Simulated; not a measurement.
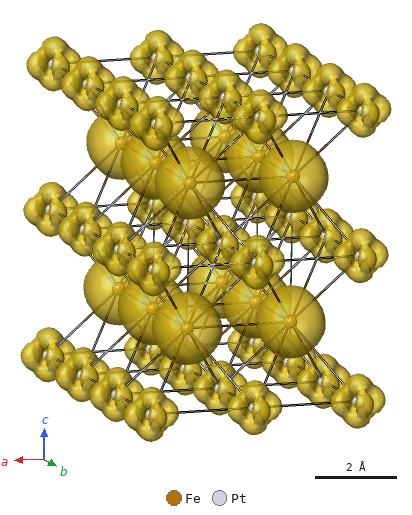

FePt. Isosurfaces of the spin density (up minus down) at +0.15 (yellow) and −0.15 e/Å³ (cyan), seen at an oblique angle. Sticks mark near contacts.

Space group P2/m; changed on purpose from its base cell (strain -0.0200 x Voigt [0, 0, 0, 0, 1, 0], atoms carried along); computed pressure about −4 GPa in this cell; spin-polarised.

Theory: DFT PBEsol, scalar-relativistic, plane waves, PAW.

In a PAW calculation such maps are meaningful between the atoms, not at the nuclei.

Where is the spin, and how is it ordered?

The largest spin moments sit on Fe: +2.9 μB in one cell of 2 atoms, with smaller moments on other sites: Pt (up to +0.39 μB): parallel main moments, as the calculation's own cell holds one site of this kind. The cell of the calculation (2 atoms) carries 3.3 μB of net spin moment. Only one sign reaches the isovalue.

Timing: the PBEsol single point behind this (2 atoms in its input) took 78 s (wall time) on one thread of Intel Xeon 6975P-C (Granite Rapids), with a peak memory of 1.3 GiB. The host was shared, and the program was a development build.
